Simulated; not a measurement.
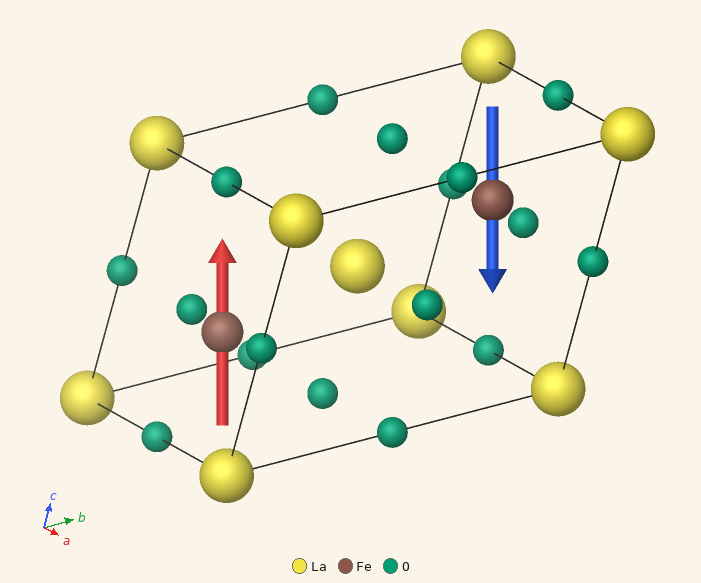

Structure drawing (spheres-only), viewed slightly off an axis. The edges of the simulation cell are marked. Arrows are the site magnetic moments above 0.25 μB (those induced on non-metal atoms are left out); longer means larger, and red and blue are up and down (without spin-orbit coupling the axis itself is arbitrary).

This is the lowest state found for LaFeO3. The calculation used an electronic-structure code, DFT, PAW plane waves, r2SCAN+U, with a basis cut at 500 eV, k-grid 4×4×4, Fermi-Dirac smearing of 0.1 eV, U_eff = 1.37 eV on Fe d, collinear spins.

**What order do the moments form, and how large are they?**

Antiferromagnetic (within this cell). Site moments: 1 Fe +3.8 μB and 1 Fe −3.8 μB. The net spin moment of the whole cell is 0.0 μB.

The picture shows a structure as deposited in the Crystallography Open Database, scaled to 98.2 % of the listed volume; the geometry isn't optimised. The program was used for an electronic-structure calculation on it.

At this level of theory the cell isn't at rest (compressed, at 8 GPa), so its distances can differ from those at equilibrium, the more so the softer the solid, and its magnetic state may change on relaxation.

The run behind this (10 atoms in its input) took 39 s of wall time on 2 threads (processor not recorded). The program was a development build.
